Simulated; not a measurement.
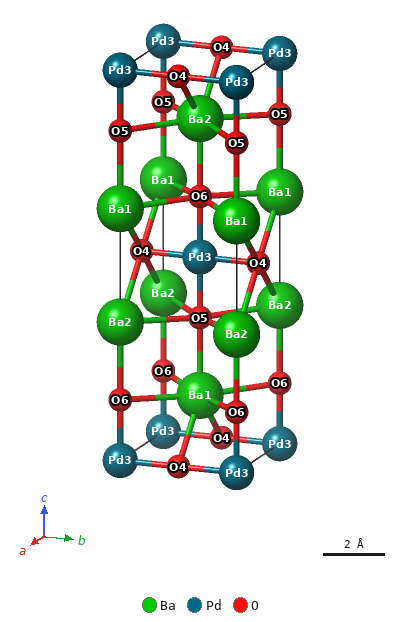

Fig. 1: The input geometry of the first run (ball-and-stick view of the cell 2 times as large as that of the calculation, set on its symmetry axes, seen slightly off an axis; atoms are numbered from 1 in the order of the input).

**Two runs on Ba2PdO3**

System: Ba2PdO3 (Immm, 6 atoms in the cell).
Method of the first run: DFT PBE, scalar-relativistic, plane waves, PAW, no spin polarisation.

The structure derives from an entry of the Crystallography Open Database. Text and figures count atoms from 1; the logs count them from 0 in places.

### Input file, the first run
```yaml
crystal:
  lattice:
    - [-1.9365920975, 2.0668557676, 6.6863173645]
    - [1.9365920975, -2.0668557676, 6.6863173645]
    - [1.9365920975, 2.0668557676, -6.6863173645]
  atoms:
    - { symbol: Ba, position: [0.6454080816, 0.6454080816, 0.0] }
    - { symbol: Ba, position: [0.3545919184, 0.3545919184, 0.0] }
    - { symbol: Pd, position: [0.0, 0.0, 0.0] }
    - { symbol: O, position: [0.5, 0.0, 0.5] }
    - { symbol: O, position: [0.8447926291, 0.8447926291, 0.0] }
    - { symbol: O, position: [0.1552073709, 0.1552073709, 0.0] }
basis:
  ecutwfc: 420
kpoints:
  mp_grid: { grid: [12, 12, 12] }
  band_path:
    path:
      - [[0.0, 0.0, 0.0], [0.5, 0.5, -0.5], [0.27097212, 0.72902788, -0.27097212]]
      - [[-0.27097212, 0.27097212, 0.27097212], [0.0, 0.0, 0.0], [0.27388836, -0.27388836, 0.27388836]]
      - [[0.72611164, 0.27388836, -0.27388836], [0.5, 0.5, -0.5]]
      - [[0.0, 0.0, 0.0], [0.0, 0.5, 0.0], [0.25, 0.25, 0.25], [0.5, 0.0, 0.0], [0.0, 0.0, 0.0], [0.0, 0.0, 0.5], [0.25, 0.25, 0.25]]
    npoints: 14
hamiltonian:
  xc: pbe
scf:
  occupations: { method: gaussian, width: 0.1 }
output:
  forces: true
  stress: true
  eigenvalues: true
  populations: true
  dos: { projected: true, de: 0.02, nscf_kmesh: { grid: [18, 18, 18] } }
  bader: true
```

Hardware: 1 thread of an Arm (aarch64) CPU, shared host.

### Output, shortened to warnings, some set-up lines, iterations and results (the first run)
```
Basis set: ecut = 420 eV, 2087 PW (Γ), FFT grids on a1+a3, a2+a3, a3, exchange–correlation on 60×54×100 points (8 copies of the dense FFT grid, shifted against one another)
Symmetry: 8 space group operations
k-points: 280 of 1728
Initial density: superposition of atomic densities (neutral atoms: chi_scale 0, normalization atom), corrected by the library's trained network
[...]
SCF iter   1: F=—  HF=-20578.649023 eV  |F-HF|=—  |Δ(HF+E_count)|=         —  Δρ=3.03e-3  dr2=3.73e-3  ethr=1.77e-3  ⟨swp⟩=7.5  Hψ=43508  notcnv=0  defer=5
SCF iter   2: F=—  HF=-20578.652100 eV  |F-HF|=—  |Δ(HF+E_count)|=   3.08e-3  Δρ=2.28e-3  dr2=7.26e-3  ethr=6.66e-6  ⟨swp⟩=2.3  Hψ=19717  notcnv=0  defer=11
SCF iter   3: F=—  HF=-20578.650612 eV  |F-HF|=—  |Δ(HF+E_count)|=   1.49e-3  Δρ=1.06e-3  dr2=9.88e-4  ethr=6.66e-6  ⟨swp⟩=2.0  Hψ=16313  notcnv=0  defer=17
SCF iter   4: F=—  HF=-20578.650376 eV  |F-HF|=—  |Δ(HF+E_count)|=   2.36e-4  Δρ=1.71e-4  dr2=2.57e-5  ethr=1.76e-6  ⟨swp⟩=2.0  Hψ=16320  notcnv=0  defer=17
SCF iter   5: F=—  HF=-20578.650333 eV  |F-HF|=—  |Δ(HF+E_count)|=   4.24e-5  Δρ=2.53e-5  dr2=4.18e-7  ethr=4.58e-8  ⟨swp⟩=2.1  Hψ=16302  notcnv=0  defer=17
SCF iter   6: F=-20578.650334 eV  HF=-20578.650334 eV  |F-HF|=1.19e-8  |Δ(HF+E_count)|=   7.66e-8  Δρ=6.09e-6  dr2=3.63e-8  ethr=1.79e-10  ⟨swp⟩=10.8  Hψ=46664  notcnv=0
SCF 1 converged in 6 iterations: F = -20578.650334 eV  dr2 = 3.63e-8
NSCF: frozen V_eff on 158 k-points
NSCF: frozen V_eff on 865 k-points
SCF converged after 6 iterations
Free energy (F): -20578.650334 eV
Harris-Foulkes:  -20578.650334 eV  (|F-HF|=1.19e-8)
Internal energy: -20578.646147 eV  (E = F + TS)
E sigma→0 (E₀):  -20578.648240 eV
Entropy (-TS):   -0.004186 eV (-0.698 meV/atom)
Fermi energy:    10.524684 eV
--- Per-component energies (eV) ---
  E_band       = -291.449726
  E_kinetic    = 1375.272256
  E_local      = -4797.177639  (includes V_loc(G=0)·N_el)
  E_nonlocal   = 475.762461
  E_hartree    = 1964.497415
  E_xc         = -728.939194
  E_vxc        = -768.933888  (∫ρ·V_xc dr)
  E_paw        = -14674.316558  (= ΣΔE_a)
  E_vpaw       = -505.378372  (= ΣTr[D̂ρ^β])
  E_aug_tail   = 0.007330  (compensation charges beyond the density's cutoff)
  E_ewald      = -4193.752218
  E_smearing   = -0.004186  (= −TS)
  E_closure    = 0.000000  (closes the sum)
  Σ components = -20578.650334   (vs F -20578.650334, Δ=0.00e0)
--- Forces (eV/Å), atoms counted from 1 ---
  atom   1  Ba     0.00000000     0.00000000    -0.00024411
  atom   2  Ba     0.00000000     0.00000000     0.00024411
  atom   3  Pd     0.00000000     0.00000000     0.00000000
  atom   4  O      0.00000000     0.00000000     0.00000000
  atom   5  O      0.00000000     0.00000000    -0.00011512
  atom   6  O      0.00000000     0.00000000     0.00011512
  max |Σ_I F_I| component: 0.00e0 eV/Å
--- Stress (GPa, compression-positive) ---
        0.027429       0.000000       0.000000
        0.000000       0.008146       0.000000
        0.000000       0.000000      -0.019319
  P = ⅓ Tr σ = 0.0054 GPa (0.054 kbar)
--- Löwdin populations: 6 sites ---
  site symbol       q [e]
     0     Ba      8.3367
     1     Ba      8.3367
     2     Pd     16.8304
     3      O      7.1546
     4      O      7.1928
     5      O      7.1928
  spilling = 0.017074 (of n_electrons = 56.000000)
--- Bader charges: 6 sites ---
  site symbol  charge [e]  shift [e]
     0     Ba      1.4702     0.0000
     1     Ba      1.4702     0.0000
     2     Pd      0.6511     0.0016
     3      O     -1.1377     0.0007
     4      O     -1.2269     0.0005
     5      O     -1.2269     0.0005
  estimated error of the sums over rays = 5.2e-4 e
```

The input of the second run differs as follows (lines with − go, lines with + come):
```diff
-  xc: pbe
+  xc: lda
```

Predict how the results change.

The total energies belong to different methods, so their difference says nothing on which is more stable or more accurate. The pressure goes from 0.01 to −8.04 GPa. The largest force goes from 0.000 to 0.381 eV/Å. The functional changes from PBE to LDA. Along LDA, PBEsol, PBE and RPBE the binding weakens and the preferred volume grows, so the same cell is under more pressure with the later ones. The SCF takes 9 iterations against 6.

### Output, shortened to warnings, some set-up lines, iterations and results (the second run)
```
Basis set: ecut = 420 eV, 2087 PW (Γ), FFT grids on a1+a3, a2+a3, a3
Symmetry: 8 space group operations
k-points: 280 of 1728
Initial density: superposition of atomic densities (neutral atoms: chi_scale 0, normalization atom), corrected by the library's trained network
[...]
SCF iter   1: F=—  HF=-20074.387682 eV  |F-HF|=—  |Δ(HF+E_count)|=         —  Δρ=1.47e-2  dr2=2.30e-1  ethr=1.77e-3  ⟨swp⟩=7.5  Hψ=43534  notcnv=0  defer=2
SCF iter   2: F=—  HF=-20074.452061 eV  |F-HF|=—  |Δ(HF+E_count)|=   6.44e-2  Δρ=2.28e-2  dr2=4.90e-1  ethr=4.11e-4  ⟨swp⟩=3.0  Hψ=22121  notcnv=0  defer=428
SCF iter   3: F=—  HF=-20074.343078 eV  |F-HF|=—  |Δ(HF+E_count)|=   1.09e-1  Δρ=7.41e-3  dr2=4.67e-2  ethr=4.11e-4  ⟨swp⟩=2.1  Hψ=16614  notcnv=0  defer=428
SCF iter   4: F=—  HF=-20074.331547 eV  |F-HF|=—  |Δ(HF+E_count)|=   1.15e-2  Δρ=6.01e-4  dr2=3.12e-4  ethr=8.33e-5  ⟨swp⟩=2.0  Hψ=15895  notcnv=0  defer=428
SCF iter   5: F=—  HF=-20074.331455 eV  |F-HF|=—  |Δ(HF+E_count)|=   9.26e-5  Δρ=1.27e-4  dr2=2.92e-5  ethr=5.57e-7  ⟨swp⟩=2.0  Hψ=16064  notcnv=0  defer=428
SCF iter   6: F=—  HF=-20074.331448 eV  |F-HF|=—  |Δ(HF+E_count)|=   6.54e-6  Δρ=5.75e-5  dr2=7.49e-6  ethr=5.21e-8  ⟨swp⟩=2.2  Hψ=16857  notcnv=0  defer=422
SCF iter   7: F=—  HF=-20074.331447 eV  |F-HF|=—  |Δ(HF+E_count)|=   1.27e-6  Δρ=1.57e-5  dr2=7.02e-7  ethr=1.34e-8  ⟨swp⟩=2.2  Hψ=13106  notcnv=0  defer=422
SCF iter   8: F=—  HF=-20074.331447 eV  |F-HF|=—  |Δ(HF+E_count)|=   1.41e-7  Δρ=6.19e-6  dr2=1.63e-7  ethr=1.79e-10  ⟨swp⟩=11.6  Hψ=47268  notcnv=0
SCF iter   9: F=-20074.331447 eV  HF=-20074.331447 eV  |F-HF|=1.48e-8  |Δ(HF+E_count)|=   3.77e-8  Δρ=2.42e-6  dr2=2.18e-8  ethr=1.79e-10  ⟨swp⟩=4.1  Hψ=33260  notcnv=0
SCF 1 converged in 9 iterations: F = -20074.331447 eV  dr2 = 2.18e-8
NSCF: frozen V_eff on 158 k-points
NSCF: frozen V_eff on 865 k-points
SCF converged after 9 iterations
Free energy (F): -20074.331447 eV
Harris-Foulkes:  -20074.331447 eV  (|F-HF|=1.48e-8)
Internal energy: -20074.325832 eV  (E = F + TS)
E sigma→0 (E₀):  -20074.328639 eV
Entropy (-TS):   -0.005615 eV (-0.936 meV/atom)
Fermi energy:    10.116712 eV
--- Per-component energies (eV) ---
  E_band       = -309.860075
  E_kinetic    = 1369.032613
  E_local      = -4802.254835  (includes V_loc(G=0)·N_el)
  E_nonlocal   = 493.074671
  E_hartree    = 1955.345359
  E_xc         = -719.998190
  E_vxc        = -764.053057  (∫ρ·V_xc dr)
  E_paw        = -14177.317205  (= ΣΔE_a)
  E_vpaw       = -516.353597  (= ΣTr[D̂ρ^β])
  E_aug_tail   = 0.007444  (compensation charges beyond the density's cutoff)
  E_ewald      = -4193.752218
  E_core_change = 1.536529  (= ΣΔE_core)
  E_smearing   = -0.005615  (= −TS)
  E_closure    = -0.000000  (closes the sum)
  Σ components = -20074.331447   (vs F -20074.331447, Δ=0.00e0)
--- Forces (eV/Å), atoms counted from 1 ---
  atom   1  Ba     0.00000000     0.00000000    -0.07361587
  atom   2  Ba     0.00000000     0.00000000     0.07361587
  atom   3  Pd     0.00000000     0.00000000    -0.00000000
  atom   4  O      0.00000000     0.00000000     0.00000000
  atom   5  O      0.00000000     0.00000000     0.38053602
  atom   6  O      0.00000000     0.00000000    -0.38053602
  max |Σ_I F_I| component: 5.55e-17 eV/Å
--- Stress (GPa, compression-positive) ---
       -6.212170       0.000000       0.000000
        0.000000      -8.758032       0.000000
        0.000000       0.000000      -9.150038
  P = ⅓ Tr σ = -8.0401 GPa (-80.401 kbar)
--- Löwdin populations: 6 sites ---
  site symbol       q [e]
     0     Ba      8.3499
     1     Ba      8.3499
     2     Pd     16.8344
     3      O      7.1324
     4      O      7.1713
     5      O      7.1713
  spilling = 0.017690 (of n_electrons = 56.000000)
--- Bader charges: 6 sites ---
  site symbol  charge [e]  shift [e]
     0     Ba      1.4563     0.0000
     1     Ba      1.4563     0.0000
     2     Pd      0.6258     0.0022
     3      O     -1.1174     0.0010
     4      O     -1.2105     0.0006
     5      O     -1.2105     0.0006
  estimated error of the sums over rays = 5.7e-4 e
```

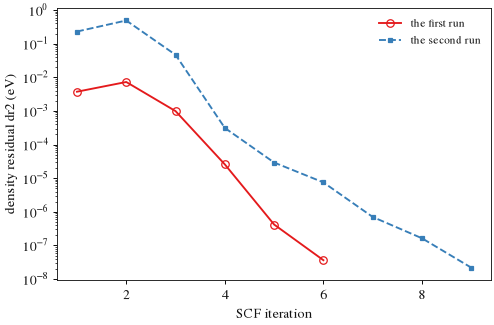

Fig. 2: Convergence of the two runs: density residual dr2 against the SCF iteration. The first run takes 6 iterations in all, and the second run takes 9.

### The two runs side by side

```tsv
quantity	the first run	the second run
outcome	converged	converged
free energy per atom (eV)	−3429.7751	−3345.7219
energy per atom, smearing taken to zero (eV)	−3429.7747	−3345.7214
gap on the mesh (eV)	0.00	0.00
pressure (GPa)	0.01	−8.04
largest force (eV/Å)	0.000	0.381
SCF iterations	6	9
irreducible k-points	280	280
plane waves at Γ	2087	2087
wall time (shared host)	4 min	4.4 min
```

For the second run: The cell is under a tension of 8.0 GPa at this level, so it is not at its equilibrium volume.
